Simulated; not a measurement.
Given this structure:

```
S Sn
1.0
     5.74118    0.00000    0.00000
     0.00000    5.74118    0.00000
     0.00000    0.00000    5.74118
S Sn
4 4
Direct
  0.00000 0.00000 0.00000
  0.00000 0.50000 0.50000
  0.50000 0.00000 0.50000
  0.50000 0.50000 0.00000
  0.50000 0.00000 0.00000
  0.50000 0.50000 0.50000
  0.00000 0.00000 0.50000
  0.00000 0.50000 0.00000
```

**Interpret the file: composition, symmetry and coordination.**

Its composition is SnS. The structure has Fm-3m (No. 225) symmetry and a face-centred cubic lattice. The prototype is rock salt (NaCl type). The cell has 8 atoms, namely 4 Sn, 4 S. The S atoms are each bonded to six Sn in an octahedral arrangement at 2.87 Å. About every Sn there are six S in an octahedral arrangement at 2.87 Å. The bonds build a three-dimensional framework.

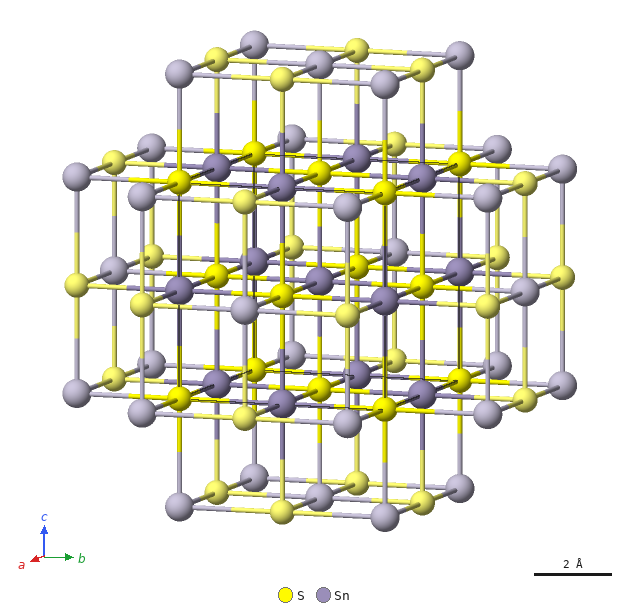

The image is a ball-and-stick drawing of a crystal, viewed slightly off an axis. Lines trace the edges of the conventional unit cell. The bonded neighbours beyond the faces are included, in fainter colours.

The picture shows a structure as deposited in the Crystallography Open Database, scaled to 97.0 % of the listed volume; the geometry isn't optimised. It was the input of a calculation with the program.

The run behind this (2 atoms in its input) took 12 s on one thread (processor not recorded). The program was a development build.
